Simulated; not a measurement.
HfRu: several calculations on one system

## 1. A change

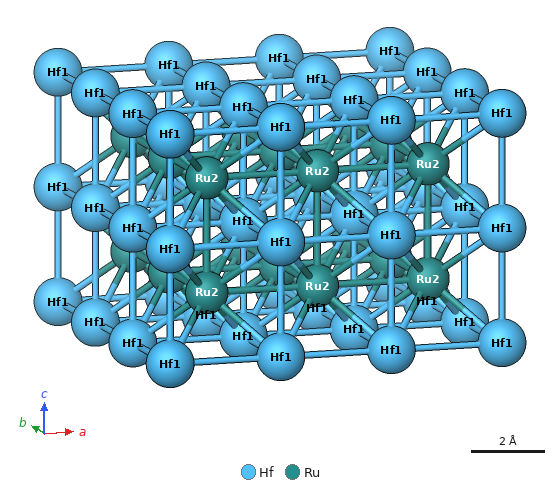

This is a symmetric starting cell of HfRu. Style: ball-and-stick. Shown: the cell of the calculation, repeated 3 × 3 × 2 with one cell outlined, slightly off an axis.

Level of theory: DFT PBE, scalar-relativistic, plane waves, PAW. (plane-wave cutoff 420 eV; k-point mesh 12 × 12 × 12; occupations gaussian; smearing width 0.1 eV; no spin polarisation)

The variant: The cell is strained by +1.9 % along c and −4.1 % across it (volume −6.2 %), the atoms keeping their fractional coordinates. No relaxation follows. The starting cell wasn't computed here and needn't be at equilibrium, so the pressure needn't be due to the change alone.

> What is the effect?

Some distances before and after: Hf–Hf 3.225 → 3.094 to 3.287 Å, Ru–Ru 3.225 → 3.094 to 3.287 Å, Hf–Ru 2.793 → 2.736 Å. The space group (tolerance 0.01 Å) goes from Pm-3m (No. 221) to P4/mmm (No. 123). The pressure is 20.1 GPa (not all of it need come from the change, since the unchanged cell can be under pressure at this level too). The principal stresses (compression positive) are 9.0 GPa along c and 25.6 GPa across it. All forces vanish by symmetry.

Drawn alike, the variant:

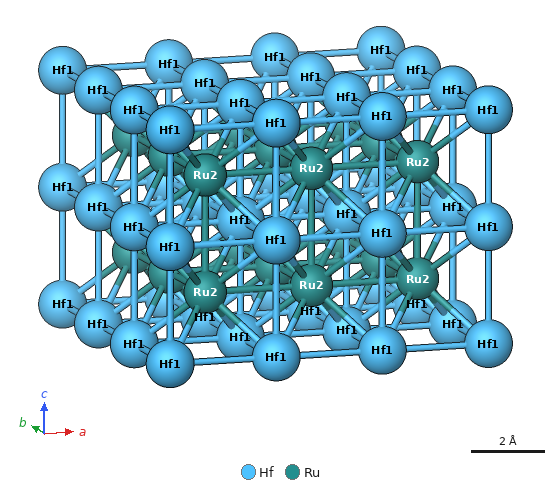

## 2. A change

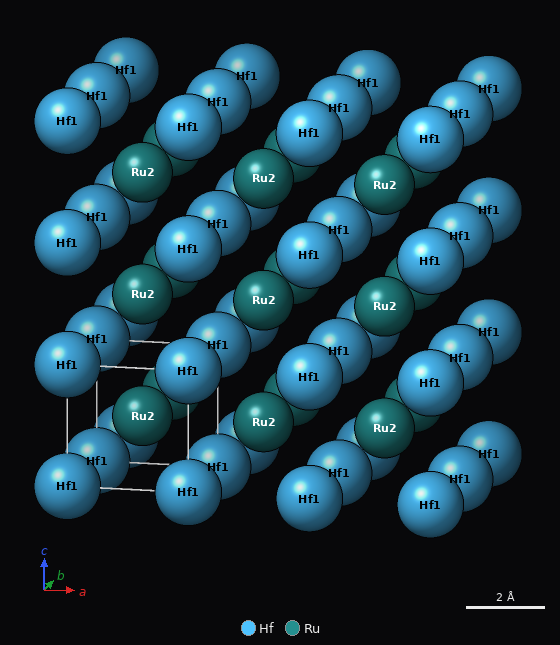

The starting point is a symmetric starting cell of HfRu. A spheres-only model of the cell of the calculation, repeated 3 × 2 × 3 with one cell outlined, seen slightly off an axis.

Level of theory: DFT PBE, scalar-relativistic, plane waves, PAW. (plane-wave cutoff 420 eV; k-point mesh 14 × 14 × 14; occupations gaussian; smearing width 0.1 eV; no spin polarisation)

The variant: All lengths are scaled by +0.9 % (volume +2.7 %), the atoms keeping their fractional coordinates. No relaxation follows. The starting cell wasn't computed here and needn't be at equilibrium, so the pressure needn't be due to the change alone.

Predict the response.

The pressure is −1.0 GPa (not all of it need come from the change, since the unchanged cell can be under pressure at this level too). All forces vanish by symmetry. Among the bonded contacts that change: Hf–Ru 2.793 → 2.818 Å. The space group stays Pm-3m (No. 221).

## 3. Distortion

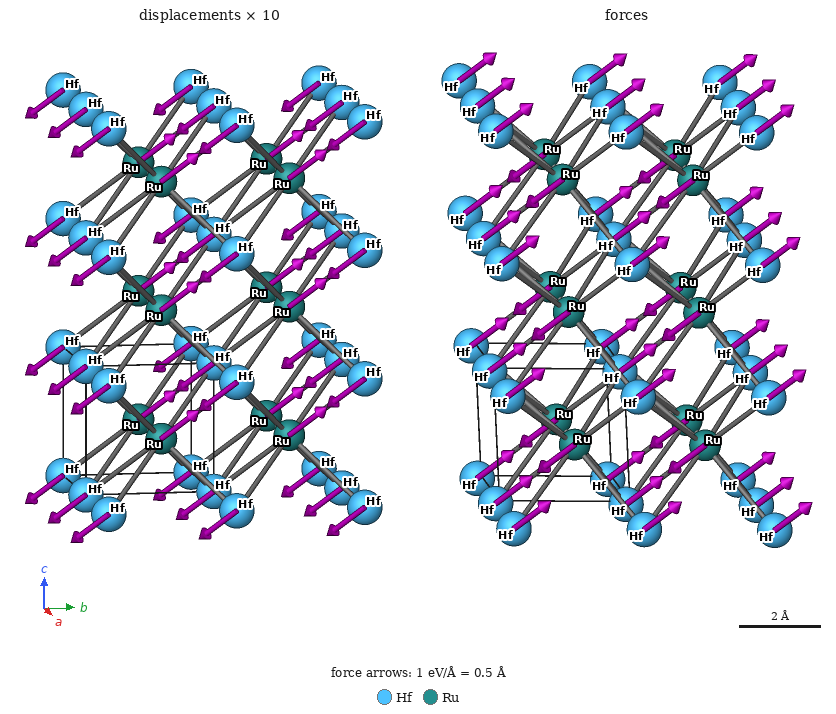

Left: a symmetric starting cell of HfRu, with purple arrows for the displacements applied to it (without the part that the change of the cell carries along). Right: the displaced structure with the computed forces. Besides, the cell is strained by −5.4 % along [1 1 1] and +6.6 % across it (volume +7.6 %). A ball-and-stick model of the cell of the calculation, repeated 2 × 2 × 3 with one cell outlined, seen slightly off an axis.

Level of theory: DFT PBE, scalar-relativistic, plane waves, PAW. (plane-wave cutoff 420 eV; k-point mesh 12 × 12 × 12; occupations gaussian; smearing width 0.1 eV; no spin polarisation)

Describe the distortion and the response.

Atoms are displaced by 0.14 Å relative to the cell: Hf 0.14 Å along [−1 −1 −1], Ru 0.14 Å along [1 1 1]. No relaxation follows. The starting cell wasn't computed here and needn't be at equilibrium, so the pressure needn't be due to the change alone. The pressure is −0.3 GPa (not all of it need come from the change, since the unchanged cell can be under pressure at this level too). The principal stresses (compression positive) are 19.4 GPa along [1 1 1] and −10.2 GPa across it. The largest forces, 2.8 eV/Å, act on Hf and Ru; on the Hf atom it points along [1 1 1]. The forces point straight back along the displacements (cosine −1.00). Among the bonded contacts that change: Hf–Ru 2.793 → 2.359 to 3.040 Å. The space group (tolerance 0.01 Å) goes from Pm-3m (No. 221) to R3m (No. 160).

Cost: 3 timed runs behind this (PBE single point; inputs of 2 atoms) took 5.8 to 14 s of wall time each, on one thread (processor not recorded). The program was a development build.
